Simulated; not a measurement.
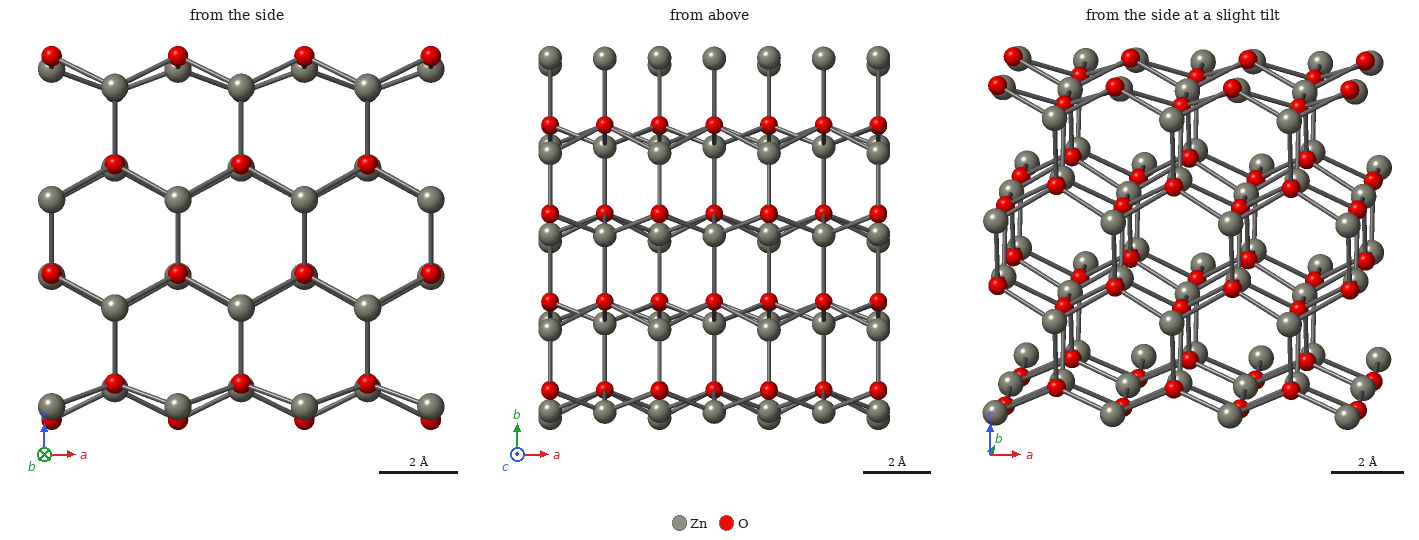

A ball-and-stick picture of a periodic slab, seen from the side, from above and from the side at a slight tilt. The surface normal points up in side views; the vacuum is left out. 3×2 cells are drawn in the plane, with atoms at the edges repeated.

The cell holds 8 Zn, 8 O. The slab was cut from bulk ZnO (P6_3mc).

> Give the thickness from the bottom atom to the top atom.

About 9 Å from the lowest to the highest atom.

> State the number of planes and their content from above.

Eight planes: ZnO / ZnO / ZnO / ZnO / ZnO / ZnO / ZnO / ZnO.

> Which crystal face is exposed?

(1 0 0).

Setup: unnamed code, DFT PBE, scalar-relativistic, plane waves, PAW; wavefunction cutoff 420 eV, k-grid 8×5×1, Gaussian smearing of 0.05 eV, no spin polarisation.

> Place the band edges on the vacuum scale of the top face.

The valence edge lies 5.77 eV below it (ionisation potential) and the conduction edge 4.86 eV (electron affinity). These are Kohn-Sham band edges, only estimates of the true removal and addition energies, and on cut faces they can belong to dangling-bond states in place of the bulk bands.

The model was built from a structure based on an entry of the Materials Project, from which, or from its relaxed cell, a slab was cut. The atoms were relaxed in a fixed cell with the program, DFT PBE, scalar-relativistic, plane waves, PAW.

The PBE relaxation behind this (16 atoms in its input) needed 1.9 min of wall time on 4 threads of Arm Neoverse V2, with a peak memory of 1.3 GiB. The command was `dft run input.yaml --threads 4 --pin off --max-ram 8192MiB --backend cpu --events-out ev --progress --plain --runs-dir out`. The host was shared, and the program was a development build.
